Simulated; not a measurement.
**Geometry relaxation, with input and output: NaH (part 2 of 2)**

NaH (2 atoms in the cell); DFT PBEsol, scalar-relativistic, plane waves, PAW, spin-polarised; cutoff 420 eV, 1×1×15 k-mesh, Gaussian smearing of 0.05 eV, collinear spins. The structure derives from an entry of the Crystallography Open Database. It belongs to a series of runs on one base structure; here: dimerised chain of atoms.

Geometry of the input (Å; fractional positions):
```
9.0000  0.0000  0.0000
0.0000  9.3000  0.0000
0.0000  0.0000  4.3122
Na 0.5000  0.5000  0.0000
H  0.5000  0.5000  0.4650
```

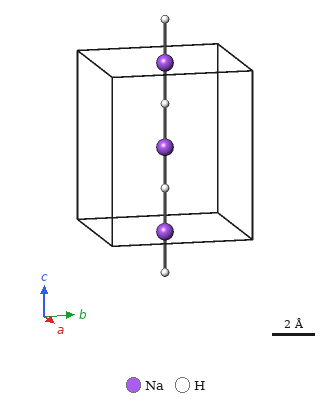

The geometry at step 2 of the log (ball-and-stick view of the 2 repeat of the cell, with the vacuum cut short, seen slightly off an axis; neighbours outside the cell are drawn fainter).

## The program's output, continued
```
Crystal: 2 atoms, lattice volume = 343.294 Å³
Basis set: ecut = 420 eV, 6709 PW (Γ), exchange–correlation on 128×128×60 points (8 copies of the dense FFT grid, shifted against one another)
iter 1 solved again at ethr=3.02e-5 eV; its pass at ethr=3.10e-3 eV (dr2=3.02e-3 eV) is discarded
SCF iter   1: F=—  HF=-1491.152985 eV  |F-HF|=—  |Δ(HF+E_count)|=         —  Δρ=8.77e-4 (↑8.63e-4 ↓8.77e-4)  dr2=3.05e-3  dr2_m=1.84e-3  M=0.000 μB ∫|m|=0.002 μB  β_m=0.30  ethr=3.02e-5  ⟨swp⟩=1.1  Hψ=1385  notcnv=0
preconditioner: auto → none  [insulator: Δε(μ)=3.966 eV  Ē_g=5.728 eV  σ=0.050 eV  W_gap=1.00  n_scr=12 (ndim 8)  ℏωp=2.8 eV  f_vac=0.788  D(μ)=0.00/eV (n_scr^D=0)  ε∞_Penn≈1.2]
SCF iter   2: F=—  HF=-1491.152952 eV  |F-HF|=—  |Δ(HF+E_count)|=   3.26e-5  Δρ=5.86e-4 (↑5.85e-4 ↓5.86e-4)  dr2=8.49e-4  dr2_m=9.21e-4  M=0.000 μB ∫|m|=0.002 μB  β_m=0.52  ethr=3.02e-5  ⟨swp⟩=1.8  Hψ=174  notcnv=0
SCF iter   3: F=—  HF=-1491.153359 eV  |F-HF|=—  |Δ(HF+E_count)|=   4.07e-4  Δρ=1.34e-4 (↑1.34e-4 ↓1.14e-4)  dr2=4.17e-6  dr2_m=4.70e-5  M=0.000 μB ∫|m|=0.000 μB  β_m=0.62  ethr=8.49e-6  ⟨swp⟩=2.5  Hψ=266  notcnv=0
SCF iter   4: F=—  HF=-1491.153411 eV  |F-HF|=—  |Δ(HF+E_count)|=   5.16e-5  Δρ=1.54e-5 (↑1.37e-5 ↓1.54e-5)  dr2=1.75e-7  dr2_m=6.31e-7  M=0.000 μB ∫|m|=0.000 μB  β_m=0.66  ethr=4.17e-8  ⟨swp⟩=2.0  Hψ=298  notcnv=0
iter 5 did not close the SCF: its close was put off for a magnetic moment that had not settled (scf_convergence_deferred on its scf_iter line)
SCF iter   5: F=-1491.153411 eV  HF=-1491.153411 eV  |F-HF|=4.67e-9  |Δ(HF+E_count)|=   4.83e-7  Δρ=1.88e-6 (↑1.03e-6 ↓1.88e-6)  dr2=6.64e-9  dr2_m=4.73e-9  M=0.000 μB ∫|m|=0.000 μB  β_m=0.75  ethr=1.75e-9  ⟨swp⟩=9.3  Hψ=1029  notcnv=0
iter 6 did not close the SCF: its close was put off for a magnetic moment that had not settled (scf_convergence_deferred on its scf_iter line)
SCF iter   6: F=-1491.153411 eV  HF=-1491.153411 eV  |F-HF|=3.59e-10  |Δ(HF+E_count)|=   6.33e-9  Δρ=4.49e-7 (↑4.49e-7 ↓2.54e-7)  dr2=5.09e-10  dr2_m=1.64e-10  M=0.000 μB ∫|m|=0.000 μB  β_m=0.71  ethr=6.64e-11  ⟨swp⟩=4.1  Hψ=705  notcnv=0
SCF iter   7: F=-1491.153411 eV  HF=-1491.153411 eV  |F-HF|=2.30e-11  |Δ(HF+E_count)|=  3.57e-11  Δρ=6.33e-8 (↑4.97e-8 ↓6.33e-8)  dr2=4.06e-12  dr2_m=8.58e-12  M=0.000 μB ∫|m|=0.000 μB  ethr=5.09e-12  ⟨swp⟩=4.0  Hψ=638  notcnv=0
the starting moments were not kept: the SCF closed with an absolute magnetisation of 2.3e-6 μB, where they sum to 0.5 μB in size (1 site). That is at most 0.1 of that sum. Measured as dr2_m measures the in/out step, that magnetisation stands 8.1e-13 eV from none, at or under the dr2_threshold of 2.0e-7 eV: it is no larger than a step whose dr2_m would equal this threshold.
SCF 3 converged in 7 iterations: F = -1491.153411 eV  dr2 = 4.06e-12
relax step   3: F+E_penalty+E_count = -1491.15341115 eV  Δ(F+E_penalty+E_count) = -2.058e-2 eV  max|allowed force component| = 8.105e-2 eV/Å  Δτ_max = 0.0264 Å  P = -0.085 GPa  Ω = 343.294 Å³  energy of the carried Pulay correction = +4.920e-4 eV  fix = [a, b, alpha, beta, gamma]  reactions: a -0.009, b -0.007 GPa  (7 SCF iters, dr2 threshold 2.00e-7 eV, accepted)
Crystal: 2 atoms, lattice volume = 336.832 Å³
Basis set: ecut = 420 eV, 6617 PW (Γ), exchange–correlation on 128×128×60 points (8 copies of the dense FFT grid, shifted against one another)
iter 1 solved again at ethr=2.84e-5 eV; its pass at ethr=3.10e-3 eV (dr2=2.84e-3 eV) is discarded
SCF iter   1: F=—  HF=-1491.160507 eV  |F-HF|=—  |Δ(HF+E_count)|=         —  Δρ=5.11e-4 (↑5.05e-4 ↓5.11e-4)  dr2=2.86e-3  dr2_m=3.40e-4  M=0.000 μB ∫|m|=0.001 μB  β_m=0.30  ethr=2.84e-5  ⟨swp⟩=1.0  Hψ=1331  notcnv=0
preconditioner: auto → none  [insulator: Δε(μ)=3.985 eV  Ē_g=5.804 eV  σ=0.050 eV  W_gap=1.00  n_scr=12 (ndim 8)  ℏωp=2.9 eV  f_vac=0.789  D(μ)=0.00/eV (n_scr^D=0)  ε∞_Penn≈1.2]
SCF iter   2: F=—  HF=-1491.159888 eV  |F-HF|=—  |Δ(HF+E_count)|=   6.20e-4  Δρ=2.93e-4 (↑2.91e-4 ↓2.93e-4)  dr2=6.29e-4  dr2_m=1.69e-4  M=0.000 μB ∫|m|=0.001 μB  β_m=0.45  ethr=2.84e-5  ⟨swp⟩=2.0  Hψ=232  notcnv=0
SCF iter   3: F=—  HF=-1491.159803 eV  |F-HF|=—  |Δ(HF+E_count)|=   8.44e-5  Δρ=8.59e-5 (↑8.59e-5 ↓8.12e-5)  dr2=4.81e-6  dr2_m=2.01e-5  M=0.000 μB ∫|m|=0.000 μB  β_m=0.66  ethr=6.29e-6  ⟨swp⟩=2.0  Hψ=242  notcnv=0
SCF iter   4: F=—  HF=-1491.159834 eV  |F-HF|=—  |Δ(HF+E_count)|=   3.03e-5  Δρ=7.20e-6 (↑7.20e-6 ↓6.56e-6)  dr2=1.30e-7  dr2_m=1.07e-7  M=0.000 μB ∫|m|=0.000 μB  β_m=0.69  ethr=4.81e-8  ⟨swp⟩=2.0  Hψ=305  notcnv=0
iter 5 did not close the SCF: its close was put off for a magnetic moment that had not settled (scf_convergence_deferred on its scf_iter line)
SCF iter   5: F=-1491.159834 eV  HF=-1491.159834 eV  |F-HF|=5.39e-10  |Δ(HF+E_count)|=   6.62e-8  Δρ=1.63e-6 (↑6.65e-7 ↓1.63e-6)  dr2=2.21e-9  dr2_m=3.77e-9  M=0.000 μB ∫|m|=0.000 μB  β_m=0.73  ethr=1.30e-9  ⟨swp⟩=6.4  Hψ=998  notcnv=0
iter 6 did not close the SCF: its close was put off for a magnetic moment that had not settled (scf_convergence_deferred on its scf_iter line)
SCF iter   6: F=-1491.159834 eV  HF=-1491.159834 eV  |F-HF|=6.59e-11  |Δ(HF+E_count)|=   1.81e-9  Δρ=4.57e-7 (↑4.57e-7 ↓1.90e-7)  dr2=2.09e-10  dr2_m=2.65e-10  M=0.000 μB ∫|m|=0.000 μB  β_m=0.76  ethr=2.21e-11  ⟨swp⟩=4.0  Hψ=672  notcnv=0
SCF iter   7: F=-1491.159834 eV  HF=-1491.159834 eV  |F-HF|=7.05e-12  |Δ(HF+E_count)|=  1.01e-10  Δρ=3.67e-8 (↑3.67e-8 ↓3.49e-8)  dr2=9.09e-13  dr2_m=3.58e-12  M=0.000 μB ∫|m|=0.000 μB  ethr=2.09e-12  ⟨swp⟩=4.0  Hψ=640  notcnv=0
the starting moments were not kept: the SCF closed with an absolute magnetisation of 1.4e-6 μB, where they sum to 0.5 μB in size (1 site). That is at most 0.1 of that sum. Measured as dr2_m measures the in/out step, that magnetisation stands 6.6e-13 eV from none, at or under the dr2_threshold of 2.0e-7 eV: it is no larger than a step whose dr2_m would equal this threshold.
SCF 4 converged in 7 iterations: F = -1491.159834 eV  dr2 = 9.09e-13
relax step   4: F+E_penalty+E_count = -1491.15983361 eV  Δ(F+E_penalty+E_count) = -6.422e-3 eV  max|allowed force component| = 1.052e-4 eV/Å  Δτ_max = 0.0093 Å  P = -0.014 GPa  Ω = 336.832 Å³  energy of the carried Pulay correction = +6.785e-4 eV  fix = [a, b, alpha, beta, gamma]  reactions: a -0.009, b -0.007 GPa  (7 SCF iters, dr2 threshold 2.00e-7 eV, accepted)
Crystal: 2 atoms, lattice volume = 335.989 Å³
Basis set: ecut = 420 eV, 6589 PW (Γ), exchange–correlation on 128×128×60 points (8 copies of the dense FFT grid, shifted against one another)
iter 1 solved again at ethr=4.83e-7 eV; its pass at ethr=3.10e-3 eV (dr2=4.83e-5 eV) is discarded
SCF iter   1: F=—  HF=-1491.159925 eV  |F-HF|=—  |Δ(HF+E_count)|=         —  Δρ=5.73e-5 (↑5.68e-5 ↓5.73e-5)  dr2=4.93e-5  dr2_m=2.28e-6  M=0.000 μB ∫|m|=0.000 μB  β_m=0.30  ethr=4.83e-7  ⟨swp⟩=2.1  Hψ=1232  notcnv=0
preconditioner: auto → none  [insulator: Δε(μ)=3.926 eV  Ē_g=5.756 eV  σ=0.050 eV  W_gap=1.00  n_scr=12 (ndim 8)  ℏωp=2.9 eV  f_vac=0.792  D(μ)=0.00/eV (n_scr^D=0)  ε∞_Penn≈1.2]
SCF iter   2: F=—  HF=-1491.159913 eV  |F-HF|=—  |Δ(HF+E_count)|=   1.16e-5  Δρ=2.95e-5 (↑2.92e-5 ↓2.95e-5)  dr2=1.06e-5  dr2_m=1.13e-6  M=0.000 μB ∫|m|=0.000 μB  β_m=0.43  ethr=4.83e-7  ⟨swp⟩=2.0  Hψ=176  notcnv=0
SCF iter   3: F=—  HF=-1491.159911 eV  |F-HF|=—  |Δ(HF+E_count)|=   2.32e-6  Δρ=7.31e-6 (↑7.31e-6 ↓7.12e-6)  dr2=5.64e-8  dr2_m=1.45e-7  M=0.000 μB ∫|m|=0.000 μB  β_m=0.71  ethr=1.06e-7  ⟨swp⟩=2.0  Hψ=176  notcnv=0
SCF iter   4: F=—  HF=-1491.159923 eV  |F-HF|=—  |Δ(HF+E_count)|=   1.15e-5  Δρ=4.93e-7 (↑4.93e-7 ↓1.59e-7)  dr2=4.29e-10  dr2_m=2.34e-10  M=0.000 μB ∫|m|=0.000 μB  β_m=0.70  ethr=5.64e-10  ⟨swp⟩=2.0  Hψ=240  notcnv=0
SCF iter   5: F=—  HF=-1491.159923 eV  |F-HF|=—  |Δ(HF+E_count)|=   1.33e-9  Δρ=1.29e-7 (↑8.24e-8 ↓1.29e-7)  dr2=2.59e-11  dr2_m=2.63e-11  M=0.000 μB ∫|m|=0.000 μB  β_m=0.75  ethr=4.29e-12  ⟨swp⟩=2.4  Hψ=247  notcnv=0
SCF iter   6: F=-1491.159923 eV  HF=-1491.159923 eV  |F-HF|=1.50e-11  |Δ(HF+E_count)|=  1.83e-10  Δρ=4.86e-8 (↑4.86e-8 ↓1.59e-8)  dr2=3.12e-12  dr2_m=2.28e-12  M=0.000 μB ∫|m|=0.000 μB  ethr=1.00e-12  ⟨swp⟩=6.1  Hψ=811  notcnv=0
the starting moments were not kept: the SCF closed with an absolute magnetisation of 5.6e-7 μB, where they sum to 0.5 μB in size (1 site). That is at most 0.1 of that sum. Measured as dr2_m measures the in/out step, that magnetisation stands 1.0e-13 eV from none, at or under the dr2_threshold of 7.2e-12 eV: it is no larger than a step whose dr2_m would equal this threshold.
SCF 5 converged in 6 iterations: F = -1491.159923 eV  dr2 = 3.12e-12
relax step   5: F+E_penalty+E_count = -1491.15992265 eV  Δ(F+E_penalty+E_count) = -8.905e-5 eV  max|allowed force component| = 8.800e-4 eV/Å  Δτ_max = 0.0001 Å  P = -0.004 GPa  Ω = 335.989 Å³  energy of the carried Pulay correction = +7.031e-4 eV  fix = [a, b, alpha, beta, gamma]  reactions: a -0.009, b -0.006 GPa  (6 SCF iters, accepted)
Basis set: ecut = 420 eV, 6589 PW (Γ), exchange–correlation on 128×128×54 points (8 copies of the dense FFT grid, shifted against one another)
Initial wavefunctions: pseudopotential atomic-orbital guess (no wavefunctions were taken with the density)
iter 1 solved again at ethr=3.94e-8 eV; its pass at ethr=3.10e-3 eV (dr2=3.94e-6 eV) is discarded
SCF iter   1: F=—  HF=-1491.159373 eV  |F-HF|=—  |Δ(HF+E_count)|=         —  Δρ=1.80e-5 (↑1.80e-5 ↓1.80e-5)  dr2=4.52e-7  dr2_m=2.50e-12  M=0.000 μB ∫|m|=0.000 μB  β_m=0.30  ethr=3.94e-8  ⟨swp⟩=3.5  Hψ=1574  notcnv=0
preconditioner: auto → none  [insulator: Δε(μ)=3.916 eV  Ē_g=5.747 eV  σ=0.050 eV  W_gap=1.00  n_scr=12 (ndim 8)  ℏωp=2.9 eV  f_vac=0.791  D(μ)=0.00/eV (n_scr^D=0)  ε∞_Penn≈1.2]
SCF iter   2: F=—  HF=-1491.159398 eV  |F-HF|=—  |Δ(HF+E_count)|=   2.51e-5  Δρ=1.24e-5 (↑1.24e-5 ↓1.24e-5)  dr2=1.95e-7  dr2_m=1.31e-12  M=0.000 μB ∫|m|=0.000 μB  β_m=0.56  ethr=4.52e-9  ⟨swp⟩=1.6  Hψ=170  notcnv=0
SCF iter   3: F=—  HF=-1491.159400 eV  |F-HF|=—  |Δ(HF+E_count)|=   1.95e-6  Δρ=1.83e-6 (↑1.83e-6 ↓1.83e-6)  dr2=4.34e-9  dr2_m=4.07e-14  M=0.000 μB ∫|m|=0.000 μB  β_m=0.59  ethr=1.95e-9  ⟨swp⟩=2.0  Hψ=176  notcnv=0
SCF iter   4: F=—  HF=-1491.159400 eV  |F-HF|=—  |Δ(HF+E_count)|=   4.62e-8  Δρ=6.56e-8 (↑6.56e-8 ↓6.35e-8)  dr2=1.94e-11  dr2_m=1.94e-14  M=0.000 μB ∫|m|=0.000 μB  β_m=0.64  ethr=4.34e-11  ⟨swp⟩=2.1  Hψ=184  notcnv=0
SCF iter   5: F=-1491.159400 eV  HF=-1491.159400 eV  |F-HF|=1.98e-11  |Δ(HF+E_count)|=   1.19e-8  Δρ=2.53e-8 (↑2.52e-8 ↓2.53e-8)  dr2=3.57e-12  dr2_m=2.77e-15  M=0.000 μB ∫|m|=0.000 μB  ethr=1.00e-12  ⟨swp⟩=7.1  Hψ=804  notcnv=0
the starting moments were not kept: the SCF closed with an absolute magnetisation of 3.5e-8 μB, where they sum to 0.5 μB in size (1 site). That is at most 0.1 of that sum. Measured as dr2_m measures the in/out step, that magnetisation stands 4.5e-16 eV from none, at or under the dr2_threshold of 7.2e-12 eV: it is no larger than a step whose dr2_m would equal this threshold.
SCF 6 converged in 5 iterations: F = -1491.159400 eV  dr2 = 3.57e-12
relax step   6: F+E_penalty+E_count = -1491.15939986 eV  Δ(F+E_penalty+E_count) = +5.228e-4 eV  max|allowed force component| = 8.805e-4 eV/Å  Δτ_max = 0.0000 Å  P = -0.005 GPa  Ω = 335.989 Å³  fix = [a, b, alpha, beta, gamma]  reactions: a -0.009, b -0.007 GPa  stress off target by 1.07e-3 GPa on what of the cell is left free  SCF on the basis re-selected at this cell (its energy is not comparable with the rows above)  (5 SCF iters)
basis re-selected at this cell: Δ(F+E_penalty+E_count) = +5.228e-4 eV, ΔP = -0.001 GPa vs the last step (what re-selecting the basis moved, of the pressure what is left beyond the Pulay correction that the steps carried, after the strain that the cell walked since its last selection, with what the two solves' SCF thresholds leave and, on support functions, any second-order correction that the steps lacked; it is no measure of the basis error at this ecutwfc). The dense FFT grid was sized anew with the basis: this SCF ran on 64×64×27 points, the steps before it on 64×64×30, so part of this shift can come from that change (see relax.cell in the input reference). This SCF's stress stands 1.07e-3 GPa from its target on what of the cell is left free (relax.cell.stress_tol is 3.00e-2 GPa) and its largest allowed force component is 8.81e-4 eV/Å (relax.f_tol is 1.00e-2 eV/Å): within both
WARN: The output density's exchange-correlation potential varies sharply where the density is thin. Do not read a vacuum level from v_tot or v_xc, or from such a field of the output density. On a cell that repeats whose density bears no net charge and no dipole along the vacuum's axis use v_es (v_loc + v_h of the components); under efield.dipole_correction with no amplitude use v_es + v_field, which holds any external_charges[].barrier, or the levels of the report's work_function block, which leave it out; under a non-zero efield.amplitude the vacuum is tilted and has no level; on a cell that repeats and bears such a dipole with no correction it is tilted too, and efield.dipole_correction with no amplitude gives each side of its ramp a level where efield: is served; in a cell that repeats whose density bears a net charge (total_charge, or a fill off its count) it is curved and has none; of a slab under crystal.periodic whose density bears no net charge use v_es, which has a level on each side, short of where the two are joined; of another it falls or rises all the way out and has none; of a slab beside external_charges read slab_vacuum_level instead, which it has where they leave it neutral. The grid or the basis barely resolves most such structure, and the values can differ between equally converged runs; as a rule a tighter scf.convergence.dr2_threshold does not remove it. Where the density itself ripples (under the LDA too) a higher basis.ecutwfc lessens it. The files hold the spikes' plane waves up to the density's cutoff. Files: v_tot_of_output_density and the like, and their columns of v_z.tsv (output.write_potential); v_xc_of_output_density and the like, and their columns of v_comp_z.tsv (output.write_potential_components). Measured: with its Gaussian average of σ = 0.25 Å subtracted twice, the exchange-correlation potential is over 0.1 eV at 7495 of the grid points where the equally averaged density (valence and model cores) is under 1e-3 e/Å³, and 1.94 eV at the most among them, at an averaged density of 1.7e-5 e/Å³. The input density's (outcome.potential() and, of a run that writes arrays, v_tot and v_xc) is over 0.1 eV, so measured, at 7511 points of its own thin density, 1.94 eV at the most. See output.write_potential in the manual, Limitations
SCF converged after 5 iterations
Magnetization: 0.0000 μB (5.0000 up, 5.0000 down)
Absolute magnetization: 0.0000 μB (∫|ρ↑−ρ↓|, with the PAW one-centre terms)
Spin contamination: 0.0000 ħ² per cell (⟨S²⟩ above its minimum at these occupations)
Per-site moments (μB) at R_I (Å): [(-1.3988190205990614e-10, 0.8278619254190198), (-1.5614846165765908e-8, 0.8278619254190198)]
Free energy (F): -1491.159400 eV
Harris-Foulkes:  -1491.159400 eV  (|F-HF|=1.98e-11)
Internal energy: -1491.159400 eV  (E = F + TS)
E sigma→0 (E₀):  -1491.159400 eV
Fermi energy:    -2.118604 eV
--- Per-component energies (eV) ---
  E_band       = -277.997989
  E_kinetic    = 133.163862
  E_local      = -2200.774388  (includes V_loc(G=0)·N_el)
  E_nonlocal   = 117.312238
  E_hartree    = 885.917291
  E_xc         = -46.448133
  E_vxc        = -60.084044  (∫ρ·V_xc dr)
  E_paw        = -253.828254  (= ΣΔE_a)
  E_vpaw       = -39.449139  (= ΣTr[D̂ρ^β])
  E_aug_tail   = -0.001127  (compensation charges beyond the density's cutoff)
  E_ewald      = -126.555583
  E_core_change = 0.054694  (= ΣΔE_core)
  E_smearing   = -0.000000  (= −TS)
  E_closure    = -0.000000  (closes the sum)
  Σ components = -1491.159400   (vs F -1491.159400, Δ=0.00e0)
--- Forces (eV/Å), atoms counted from 1 ---
  atom   1  Na     0.00000000     0.00000000     0.00088147
  atom   2  H      0.00000000     0.00000000    -0.00087955
  max |Σ_I F_I| component: 1.92e-6 eV/Å
--- Stress (GPa, compression-positive) ---
       -0.009347       0.000000       0.000000
        0.000000      -0.006993       0.000000
        0.000000       0.000000       0.001068
  P = ⅓ Tr σ = -0.0051 GPa (-0.051 kbar)
--- Band table (eV; the first three rows and the last of 16) ---
  k-point 0 ↑: bands = ["-54.5621", "-26.7035", "-26.7035", "-26.5321", "-4.8669", "-0.1605", "0.2727", "0.3322", "1.2348", "2.1132"]
  k-point 1 ↑: bands = ["-54.5621", "-26.7035", "-26.7035", "-26.5329", "-4.8388", "-0.1279", "0.3131", "0.3725", "1.2762", "2.1240"]
  k-point 2 ↑: bands = ["-54.5620", "-26.7034", "-26.7034", "-26.5351", "-4.7571", "-0.0335", "0.4342", "0.4934", "1.4002", "2.1390"]
  k-point 7 ↓: bands = ["-54.5617", "-26.7027", "-26.7026", "-26.5498", "-4.0772", "0.3706", "2.1358", "2.2479", "2.3040", "2.8642"]
--- Relaxed structure (5 steps of the walk, 5 accepted, 1 SCFs on fresh bases) ---
  F+E_penalty+E_count = -1491.15939986 eV   max|allowed force component| = 8.805e-4 eV/Å   (the final SCF, on the basis selected at the relaxed cell)
  cell:  # Å, volume = 335.9885 Å³
    - [9.0, 0.0, 0.0]
    - [0.0, 9.3, 0.0]
    - [0.0, 0.0, 4.014199993583659]
  atoms:
    - { symbol: Na, position: [0.5, 0.5, -0.017520177840700913] }
    - { symbol: H, position: [0.5, 0.5, 0.4825201778407009] }
--- Löwdin populations: 2 sites ---
  site symbol       q [e]    m [muB]
     0     Na      8.4032     0.0000
     1      H      1.5795    -0.0000
  spilling = 0.001733 (of n_electrons = 10.000000)
```

## Trajectory as extended XYZ (Å, eV, eV/Å), 6 frames, from step=1 to step=6
```
2
Lattice="9.0000 0.0000 0.0000 0.0000 9.3000 0.0000 0.0000 0.0000 4.3122" Properties=species:S:1:pos:R:3:forces:R:3 step=1 energy=-1491.06688 pressure_GPa=-0.20
Na    4.5000    4.6500    0.0000    0.0000   0.0000  -0.4588
H     4.5000    4.6500    2.0052    0.0000   0.0000   0.4588
2
Lattice="9.0000 0.0000 0.0000 0.0000 9.3000 0.0000 0.0000 0.0000 4.1698" Properties=species:S:1:pos:R:3:forces:R:3 step=2 energy=-1491.13283 pressure_GPa=-0.13
Na    4.5000    4.6500   -0.1075    0.0000   0.0000   0.2763
H     4.5000    4.6500    2.0465    0.0000   0.0000  -0.2763
2
Lattice="9.0000 0.0000 0.0000 0.0000 9.3000 0.0000 0.0000 0.0000 4.1015" Properties=species:S:1:pos:R:3:forces:R:3 step=3 energy=-1491.15341 pressure_GPa=-0.09
Na    4.5000    4.6500   -0.0807    0.0000   0.0000   0.0810
H     4.5000    4.6500    1.9878    0.0000   0.0000  -0.0810
2
Lattice="9.0000 0.0000 0.0000 0.0000 9.3000 0.0000 0.0000 0.0000 4.0243" Properties=species:S:1:pos:R:3:forces:R:3 step=4 energy=-1491.15983 pressure_GPa=-0.01
Na    4.5000    4.6500   -0.0704    0.0000   0.0000   0.0001
H     4.5000    4.6500    1.9417    0.0000   0.0000  -0.0001
2
Lattice="9.0000 0.0000 0.0000 0.0000 9.3000 0.0000 0.0000 0.0000 4.0142" Properties=species:S:1:pos:R:3:forces:R:3 step=5 energy=-1491.15992 pressure_GPa=-0.00
Na    4.5000    4.6500   -0.0703    0.0000   0.0000   0.0009
H     4.5000    4.6500    1.9369    0.0000   0.0000  -0.0009
2
Lattice="9.0000 0.0000 0.0000 0.0000 9.3000 0.0000 0.0000 0.0000 4.0142" Properties=species:S:1:pos:R:3:forces:R:3 step=6 energy=-1491.15940 pressure_GPa=-0.01
Na    4.5000    4.6500   -0.0703    0.0000   0.0000   0.0009
H     4.5000    4.6500    1.9369    0.0000   0.0000  -0.0009
```

## Key numbers

```csv
quantity,value
outcome,converged
electrons treated,10
free energy,−1491.1594 eV
Fermi energy,−2.119 eV
gap on the k-point mesh,3.92 eV
net moment of the cell,0.00 μB
integrated absolute moment,0.00 μB
final volume,335.99 Å³
largest force (length of the vector) at the end,0.001 eV/Å
hardware,"2 threads of Intel Xeon (Sapphire Rapids), 64 GiB of memory available, shared host"
wall time,24 s (CPU time 44 s)
peak memory,0.58 GiB
```

## Notes

Warnings of the run: starting moments were lost or changed; the exchange-correlation potential is rough where the density is thin.
